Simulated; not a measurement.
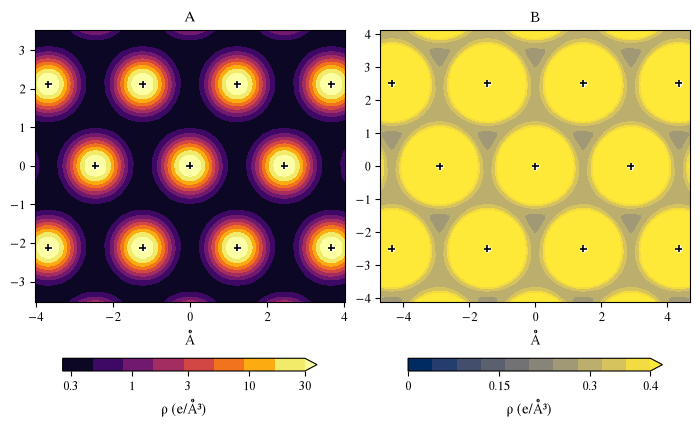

The valence pseudo-density of 2 systems, each on a plane through atoms (crosses mark nuclei in the plane).

Method: Kohn-Sham DFT of a periodic cell, B3LYP, built-in PAW.

System 1: Ni, the (001) plane of the conventional cell. Space group P6₃/mmc; a cell that goes back to a database of computed crystals (as listed there, or changed since), not necessarily the ambient phase; computed pressure about 9 GPa in this cell; spin-polarised.

```
CELL_PARAMETERS angstrom
2.44802 0.00000 0.00000
-1.22401 2.12005 0.00000
0.00000 0.00000 4.07281
ATOMIC_POSITIONS crystal
Ni 0.66667 0.33333 0.75000
Ni 0.33333 0.66667 0.25000
```

System 2: Ta, the (001) plane of the conventional cell. Space group P6₃/mmc; a cell that goes back to a database of computed crystals (as listed there, or changed since), not necessarily the ambient phase.

**Match each panel to its system.**

Panel A is system 1, Ni: the plane holds Ni. Ni–Ni (2.45 Å): ρ at the midpoint is about 0.35 e/Å³. Panel B is system 2, Ta: the plane holds Ta. Ta–Ta (2.90 Å): the density is about 0.3 e/Å³ at the midpoint.

Of two timed runs behind this (B3LYP single point; inputs of 2 atoms), the shorter took 12 s of wall time and the longer 43 s, on 2 threads of Arm Neoverse V1. Launch command: `dft run input.yaml --threads 2 --pin off --max-ram 5632MiB --backend cpu --events-out ev --progress --plain --runs-dir out`. The hosts were shared, and the program was a development build.
